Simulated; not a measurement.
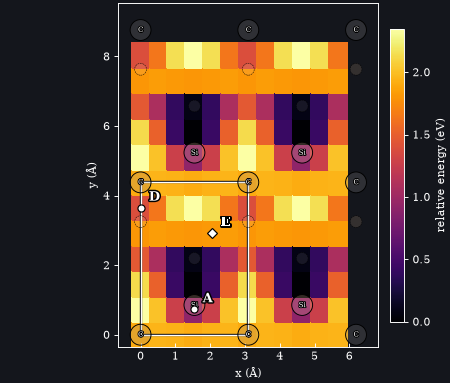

F on a SiC(110) slab cut from the F-43m phase, its upper half relaxed before the scan (8 atoms of substrate and one adsorbate in a 1 × 1 cell). F is moved over the surface cell; relaxed at each place: the height of the adsorbate's atoms; substrate rigid; the origin of the map has the adsorbate above C8. Places are given modulo a cell vector. The map is drawn in real space over the plane of the surface. The grid has 6 × 6 points; 24 points were computed and 12 follow by symmetry. All energies are given in eV relative to the lowest grid point. The magnetic moment jumps between some neighbouring points. With one adsorbate in each 1 × 1 cell, its nearest image is 3.1 Å away, so neighbouring adsorbates interact. Method: DFT PBE, scalar-relativistic, plane waves, PAW. Settings: cutoff 420 eV, k-mesh 9×6×1, gaussian smearing 0.05 eV, spin-polarised.

Drawn: one coloured cell a grid point, labelled circles for the atoms of the top layer and small ones for the second layer, the outline of one cell of the 2 × 2 shown, lettered points.

Question: Rank the lettered points by energy, lowest first.

Answer: A (0.92 eV), D (1.39 eV), E (1.81 eV).

PAW datasets: the set soft_1.

Run time: the run behind this (9 atoms in its input) needed 30 min (wall time) on 2 threads of Intel Xeon 6975P-C (Granite Rapids). The command was `dft run input.yaml --threads 2 --pin off --max-ram 6144MiB --backend cpu --events-out ev --progress --plain --runs-dir out`. The host was shared with other jobs. The program was a development build.
